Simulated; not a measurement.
A periodic structure is given below.

```cif
data_structure
_symmetry_space_group_name_H-M 'P 1'
_symmetry_Int_Tables_number 1
_cell_length_a 5.8962
_cell_length_b 5.8962
_cell_length_c 5.8962
_cell_angle_alpha 90.000
_cell_angle_beta 90.000
_cell_angle_gamma 90.000
_cell_volume 204.98
loop_
_atom_site_label
_atom_site_type_symbol
_atom_site_fract_x
_atom_site_fract_y
_atom_site_fract_z
_atom_site_occupancy
Y1 Y 0.00000 0.00000 0.00000 1
P1 P 0.50000 0.00000 0.00000 1
Y2 Y 0.00000 0.50000 0.50000 1
P2 P 0.50000 0.50000 0.50000 1
Y3 Y 0.50000 0.00000 0.50000 1
P3 P 0.00000 0.00000 0.50000 1
Y4 Y 0.50000 0.50000 0.00000 1
P4 P 0.00000 0.50000 0.00000 1
```

### Work out the structure from the coordinates.

Formula: YP. The lattice is face-centred cubic and the space group Fm-3m (No. 225). This arrangement goes by the name rock salt (NaCl type). Content of the cell: 4 Y, 4 P (Z = 4). The Y atoms are each bonded to six P in an octahedral arrangement at 2.95 Å. The coordination shell of P holds six Y in an octahedral arrangement at 2.95 Å. The bonds build a three-dimensional framework.

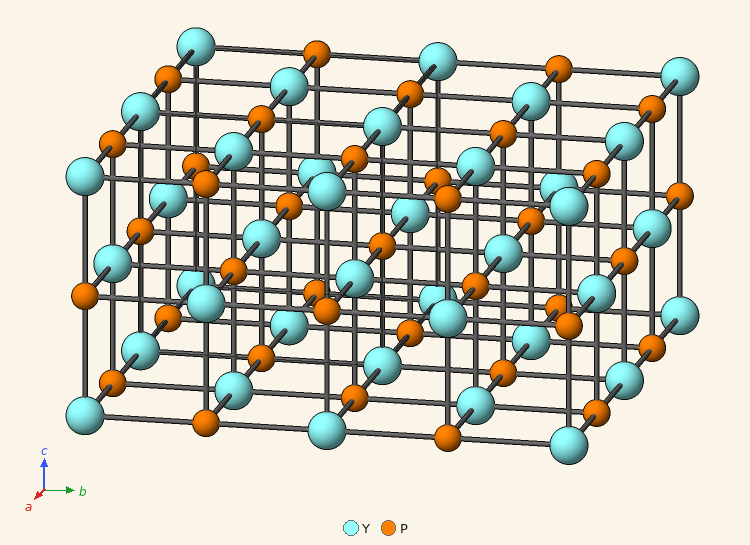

Shown here is a ball-and-stick view of the crystal, taken slightly off an axis. The solid frame is a single conventional unit cell within a 2×2×1 block. Colours: yttrium teal, phosphorus orange.

Starting structure: a structure as deposited in the Crystallography Open Database, with elements exchanged, so it need not be a known form of the compound. The cell was then strained or its atoms displaced on purpose. It was run through an electronic-structure code as a DFT input.

At this level of theory the cell isn't at rest (stretched, at -8 GPa), so its distances can differ from those at equilibrium, the more so the softer the solid.

Timing: the PBE single point behind this (2 atoms in its input) took 7.4 s (wall time) on one thread (processor not recorded). Command: `dft run input.yaml --threads 1 --pin off --max-ram 1331MiB --backend cpu --events-out ev --progress --plain --runs-dir out`. The program was a development build.
